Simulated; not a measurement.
TiO2

```xyz
9
Lattice="2.9947 0.0000 0.0000 -1.4973 2.5935 0.0000 0.0000 0.0000 20.9446" Properties=species:S:1:pos:R:3 pbc="T T T"
Ti    0.0000    0.0000    0.0000
Ti    1.4973    0.8645    6.9815
Ti    0.0000    1.7290   13.9632
O     0.0000    1.7290    0.9676
O     0.0000    0.0000    7.9491
O     1.4973    0.8645   14.9308
O     0.0000    1.7290    6.0138
O     0.0000    0.0000   12.9955
O     1.4973    0.8645   19.9770
```

Space group R-3m; a cell that goes back to a database of computed crystals (as listed there, or changed since), not necessarily the ambient phase; not relaxed (largest force 0.7 eV/Å); computed pressure about −5 GPa in this cell.

The calculation used Kohn-Sham DFT of a periodic cell, PBE0, built-in PAW.

In a PAW calculation such maps are meaningful between the atoms, not at the nuclei.

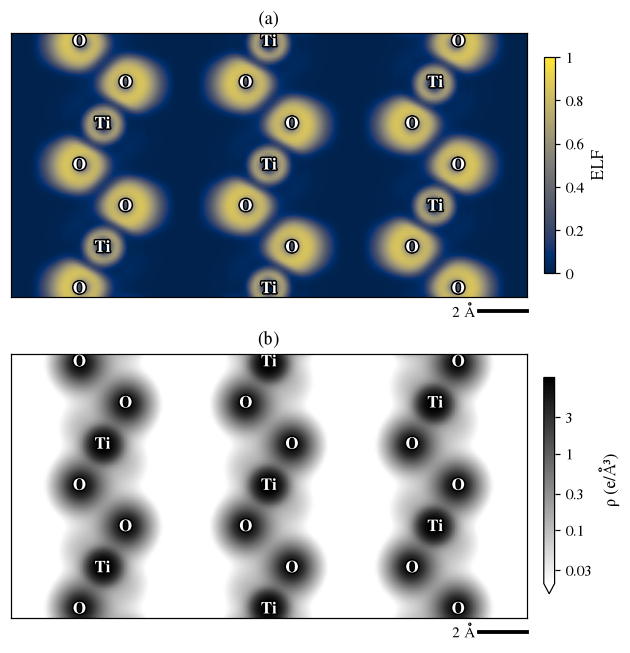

Figure 1. (a) electron localisation function; (b) valence pseudo-density on the (110) plane of the conventional cell.

### What do the fields say about this system?

Atoms in the plane: Ti and O. Ti–O (1.98 Å): ρ is about 0.69 e/Å³ halfway; the ELF peaks at about 0.80 in the valence shell of O, 0.6 Å from its nucleus, and is about 0.20 at the midpoint (no localised pair shows between them). The density dies away to nearly zero in the voids. The features right at Ti lie inside the PAW spheres, where the map follows smoothed inner orbitals and isn't to be read closely.

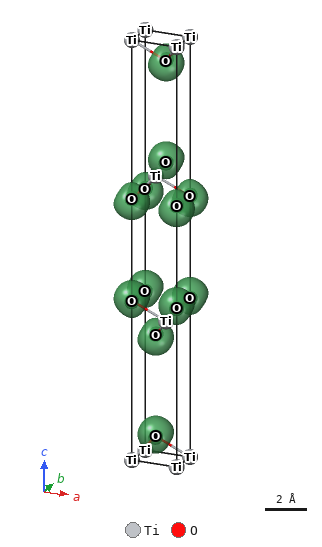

Figure 2. Isosurface of the ELF at 0.7 (green), seen slightly off an axis. Core shells and regions of very low density are left out. Sticks mark near contacts.

### Identify the bonds, lone pairs and shells in this picture.

The surface consists of six regions wrapped around O (the valence shell of each), counted in one cell of 9 atoms. Any copies at cell faces, edges or corners count once.

### Does the calculation make it a metal, or give it a gap?

It is gapped, with a Kohn–Sham gap of 5.0 eV on the k-point mesh, an upper bound to the gap of this method.

Cost: the PBE0 band structure behind this (3 atoms in its input) took 22 min (wall time) on 2 threads of AMD EPYC (Zen 3), with a peak memory of 1.9 GiB. Launch command: `dft run input.yaml --threads 2 --pin off --max-ram 5632MiB --backend cpu --events-out ev --progress --plain --runs-dir out`. The host was shared, and the program was a development build.
